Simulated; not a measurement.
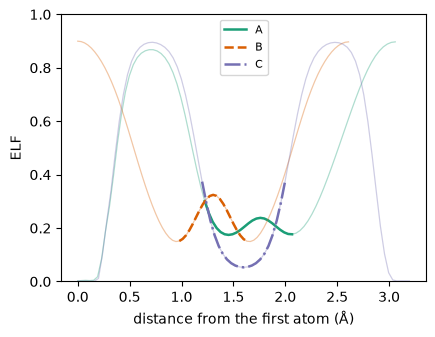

The picture shows: CeFe2. Electron localisation function along straight lines between neighbouring atoms. Thin, pale parts lie inside the atomic spheres.

Space group Fd-3m; computed pressure about −13 GPa in this cell; computed without spin polarisation; no Hubbard U on the f states and no spin–orbit coupling.

The calculation used an electronic-structure code, DFT, PAW plane waves, PBE.

In a PAW calculation such maps are meaningful between the atoms, not at the nuclei.

```cif
data_structure
_symmetry_space_group_name_H-M 'P 1'
_symmetry_Int_Tables_number 1
_cell_length_a 7.3800
_cell_length_b 7.3800
_cell_length_c 7.3800
_cell_angle_alpha 90.000
_cell_angle_beta 90.000
_cell_angle_gamma 90.000
_cell_volume 401.95
loop_
_atom_site_label
_atom_site_type_symbol
_atom_site_fract_x
_atom_site_fract_y
_atom_site_fract_z
_atom_site_occupancy
Fe1 Fe 0.12500 0.12500 0.12500 1
Fe2 Fe 0.62500 0.62500 0.12500 1
Fe3 Fe 0.62500 0.12500 0.62500 1
Fe4 Fe 0.12500 0.62500 0.62500 1
Fe5 Fe 0.12500 0.37500 0.37500 1
Fe6 Fe 0.62500 0.87500 0.37500 1
Fe7 Fe 0.62500 0.37500 0.87500 1
Fe8 Fe 0.12500 0.87500 0.87500 1
Fe9 Fe 0.37500 0.37500 0.12500 1
Fe10 Fe 0.87500 0.87500 0.12500 1
Fe11 Fe 0.87500 0.37500 0.62500 1
Fe12 Fe 0.37500 0.87500 0.62500 1
Fe13 Fe 0.37500 0.12500 0.37500 1
Fe14 Fe 0.87500 0.62500 0.37500 1
Fe15 Fe 0.87500 0.12500 0.87500 1
Fe16 Fe 0.37500 0.62500 0.87500 1
Ce1 Ce 0.50000 0.00000 0.00000 1
Ce2 Ce 0.00000 0.50000 0.00000 1
Ce3 Ce 0.00000 0.00000 0.50000 1
Ce4 Ce 0.50000 0.50000 0.50000 1
Ce5 Ce 0.75000 0.25000 0.25000 1
Ce6 Ce 0.25000 0.75000 0.25000 1
Ce7 Ce 0.25000 0.25000 0.75000 1
Ce8 Ce 0.75000 0.75000 0.75000 1
```

Which curve belongs to which contact (Ce–Ce, Ce–Fe and Fe–Fe)? The first atom named is at distance zero.

Curve A: Ce–Fe (3.06 Å): the ELF is about 0.20 at the midpoint; no localised pair shows between them. Curve B: Fe–Fe (2.61 Å): the ELF is about 0.30 at the midpoint. Curve C: Ce–Ce (3.20 Å): the ELF is about 0.05 at the midpoint: no localised pair shows between them.

The run behind this (6 atoms in its input) took 37 s on one thread (processor not recorded). The program was a development build.
